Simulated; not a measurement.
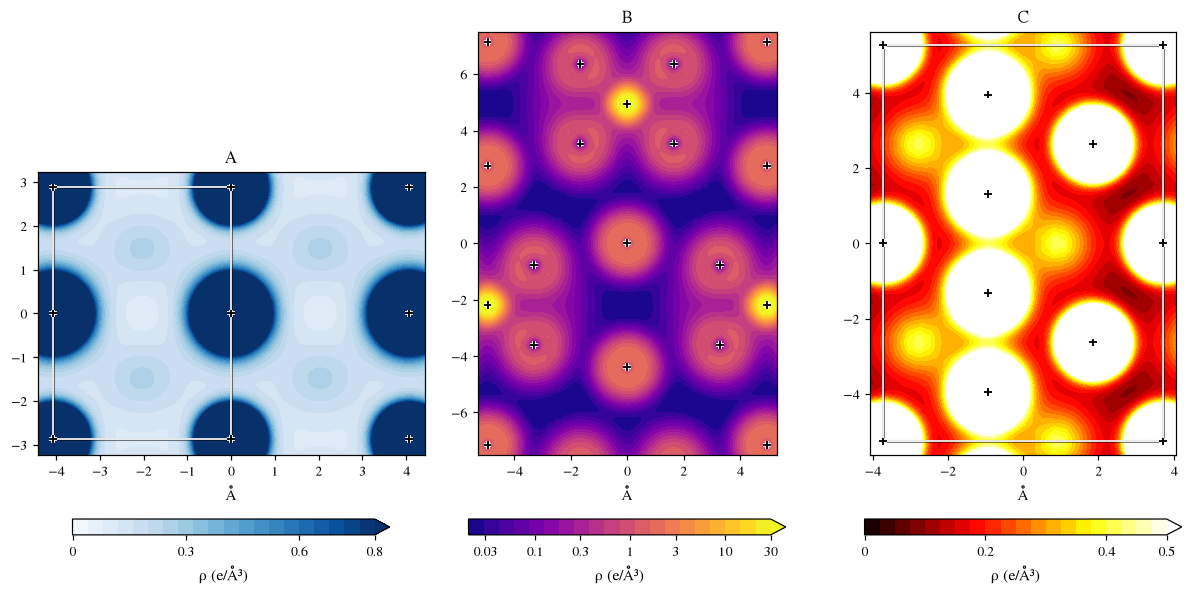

The valence electron density of 3 systems, each on a plane through atoms (crosses mark nuclei in the plane).

The calculation used DFT PBEsol, scalar-relativistic, plane waves, PAW.

System 1: YRh₂, the (011) plane of the conventional cell. Space group Fd-3m; computed without spin polarisation.

System 2: ScPd₃, the (101) plane of the conventional cell. Space group Pm-3m; changed on purpose from its base cell (volume × 1.10); computed pressure about −13 GPa in this cell; computed without spin polarisation.

```cif
data_structure
_symmetry_space_group_name_H-M 'P 1'
_symmetry_Int_Tables_number 1
_cell_length_a 4.0700
_cell_length_b 4.0700
_cell_length_c 4.0700
_cell_angle_alpha 90.000
_cell_angle_beta 90.000
_cell_angle_gamma 90.000
_cell_volume 67.42
loop_
_atom_site_label
_atom_site_type_symbol
_atom_site_fract_x
_atom_site_fract_y
_atom_site_fract_z
_atom_site_occupancy
Sc1 Sc 0.00000 0.00000 0.00000 1
Pd1 Pd 0.00000 0.50000 0.50000 1
Pd2 Pd 0.50000 0.00000 0.50000 1
Pd3 Pd 0.50000 0.50000 0.00000 1
```

System 3: Rb₂Ni₃S₄, the (100) plane of the conventional cell. Space group Fmmm; a structure from a database of computed crystals, not necessarily the ambient phase; changed on purpose from its base cell (volume × 1.06, shape and atoms relaxed); computed without spin polarisation.

**Match each panel to its system.**

Panel A is system 2, ScPd₃: the plane holds Sc and Pd. Sc–Pd (2.88 Å): the density is about 0.2 e/Å³ at the midpoint, with its minimum of 0.18 e/Å³ about 1.3 Å from Sc. Panel B is system 3, Rb₂Ni₃S₄: the plane holds Rb, Ni and S. Ni–S (2.18 Å): ρ at the midpoint is about 0.68 e/Å³. Panel C is system 1, YRh₂: the plane holds Y and Rh. Rh–Rh (2.63 Å): ρ at the midpoint is about 0.41 e/Å³.

Wall time of the runs: PBEsol single point (2 runs, 4 to 6 atoms), 2.7 to 29 s each on one thread of AMD EPYC 9R45 (Zen 5); PBEsol fixed-volume relaxation (9 atoms), 73 s on 2 threads of Intel Xeon Platinum 8488C (Sapphire Rapids). Launch command of the longest: `dft run input.yaml --threads 2 --pin off --max-ram 5120MiB --backend cpu --events-out ev --progress --plain --runs-dir out`. The times give a sense of scale, and aren't a controlled comparison. The hosts were shared with other jobs. The program was a development build.
